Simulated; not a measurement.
Here is a crystal structure:

```cif
data_structure
_symmetry_space_group_name_H-M 'P 1'
_symmetry_Int_Tables_number 1
_cell_length_a 2.9773
_cell_length_b 2.9773
_cell_length_c 2.9773
_cell_angle_alpha 90.000
_cell_angle_beta 90.000
_cell_angle_gamma 90.000
_cell_volume 26.39
loop_
_atom_site_label
_atom_site_type_symbol
_atom_site_fract_x
_atom_site_fract_y
_atom_site_fract_z
_atom_site_occupancy
Al1 Al 0.50000 0.50000 0.55038 1
Rh1 Rh 0.00000 0.00000 0.00000 1
```

**Describe what this structure looks like.**

Formula: AlRh. It belongs to space group P4mm (No. 99) and has a primitive tetragonal lattice. With Z = 1, the cell contains 1 Al, 1 Rh. The Al atoms are each bonded to eight Rh in a distorted cubic arrangement at 2.49 to 2.67 Å. Each Rh atom is coordinated by eight Al in a distorted cubic arrangement at 2.49 to 2.67 Å. Some metal-metal contacts may not be counted. The bonds build a three-dimensional framework.

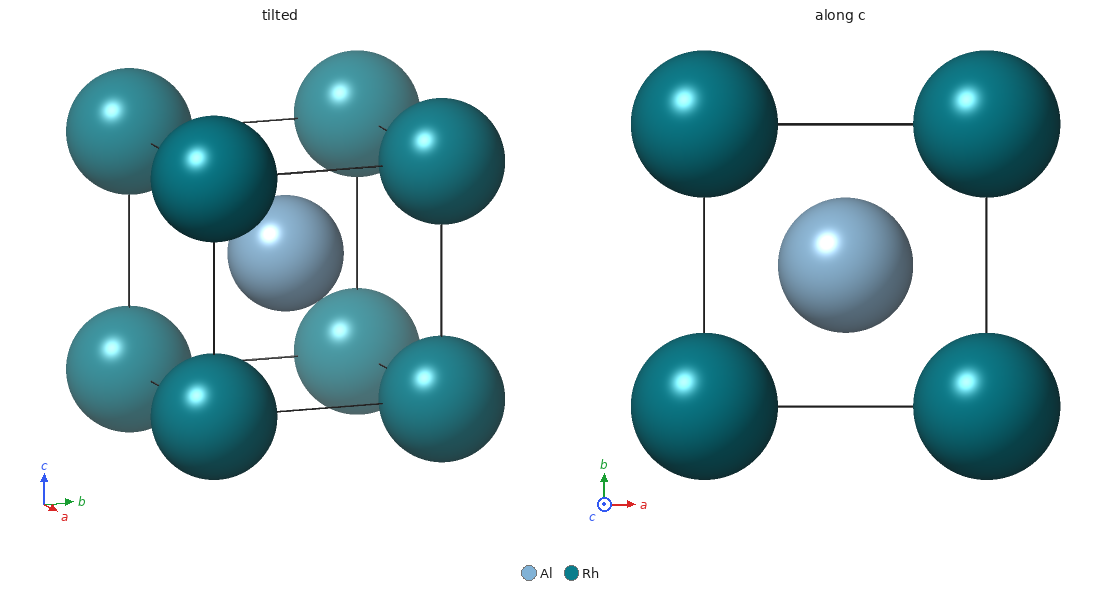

The figure gives a spheres-only picture of the atoms, viewed slightly off an axis and along the c axis. The parallelepiped is the conventional unit cell.

The initial geometry was a structure listed in the Materials Project. The cell was then strained or its atoms displaced on purpose. An electronic-structure calculation with the program was run on it.

At this level of theory the cell isn't at rest (compressed, at 7 GPa and forces up to 1.0 eV/Å), so its distances can differ from those at equilibrium, the more so the softer the solid.

Timing: the PBE single point behind this (2 atoms in its input) took 5.1 s (wall time) on one thread (processor not recorded). The program was a development build.
